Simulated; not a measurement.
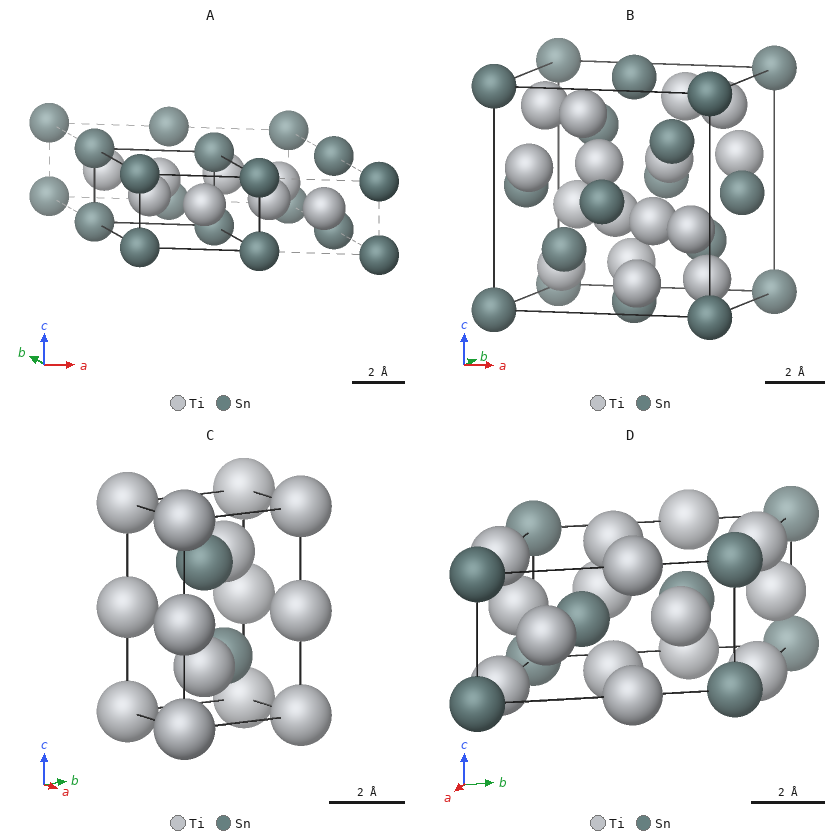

Four structures of Ti$_{2}$Sn, each relaxed to rest (conventional cells in solid outline, small ones repeated, each panel with its own scale). Method: DFT PBE, scalar-relativistic, plane waves, PAW, without spin polarisation.

### Name the structure in each panel.

A: AlB₂ type, P6/mmm; B: cubic Laves phase (C15, MgCu₂ type), Fd-3m; C: Ni₂In type, P6_3/mmc; D: 9 atoms a cell on a primitive hexagonal lattice, P-62m.

### Which of these is lowest in energy, and how far above it do the others lie?

C, then D (+71 meV/atom), A (+258 meV/atom) and B (+326 meV/atom), energies at zero smearing.

### Collect the results in a table.

| panel | structure | E − E(lowest) (meV/atom) | volume (Å³/atom) | gap (eV) |
| --- | --- | --- | --- | --- |
| C | P6_3/mmc | 0 | 18.4 | metal |
| D | P-62m | 71 | 19.3 | metal |
| A | P6/mmm | 258 | 18.3 | metal |
| B | Fd-3m | 326 | 19.2 | metal |

Some of these may be structure types tried for this composition rather than known phases, and the most stable form need not be among them. Gaps are taken on the k-mesh, the band path or extra points of each run.

Time and hardware: 4 timed runs behind this (PBE cell relaxation; inputs of 3 to 9 atoms) needed 41 s to 5 min of wall time each, on one thread of Arm Neoverse V1 or Intel Xeon 6975P-C (Granite Rapids). The hosts were shared, so the times are rough. The program was a development build.
